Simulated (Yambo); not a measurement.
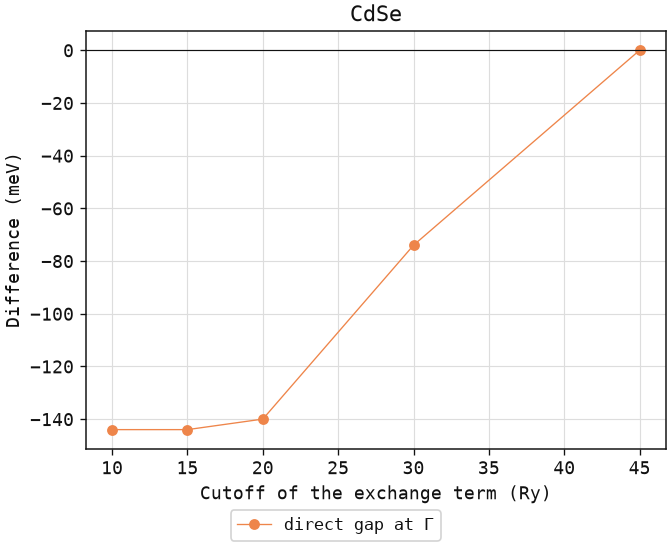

G0W0 gaps of zincblende CdSe, space group F-43m, 2 atoms in the primitive cell (cubic a = 6.141 Å) as the cutoff of the exchange term is raised, all else fixed. The plot shows differences from the last run. Method: PBE, unnamed-code NC SR PBE, no spin polarisation, no spin-orbit coupling, 4×4×4 k mesh, 816 eV cutoff, fixed occupations (Yambo 5.3.0); in the last run, G0W0 with frequency dependence of W plasmon pole, bands in the response 218, bands in the self-energy 218, cutoff of the response matrix 6 Ry and cutoff of exchange and Vxc 45 Ry.

Question: How well are these gaps converged with the cutoff of the exchange term?

Answer: The direct gap at Γ starts −144 meV from the last run and still moves by 74 meV in the last step, from 30 Ry to 45 Ry.

| cutoff of the exchange term | direct gap at Γ (eV) |
| --- | --- |
| 10 Ry | 1.561 |
| 15 Ry | 1.561 |
| 20 Ry | 1.565 |
| 30 Ry | 1.631 |
| 45 Ry | 1.705 |

The k mesh is coarse (spacing up to 0.44 Å⁻¹), so the values aren't converged. The potentials hold a filled d shell without the s and p states of that shell, which can shift GW and Hartree-Fock gaps by tenths of an eV. Spin-orbit coupling is left out, which matters for Se. The usual form of CdSe is wurtzite, though both occur. The settings that aren't varied aren't converged either.

Run times: 5 timed runs behind this (inputs of 2 atoms) needed 50 s to 6.9 min of wall time each (median 50 s), on one thread of Arm Neoverse V1. The hosts were shared with other jobs, which can slow a run. The ground-state runs before Yambo's aren't counted.
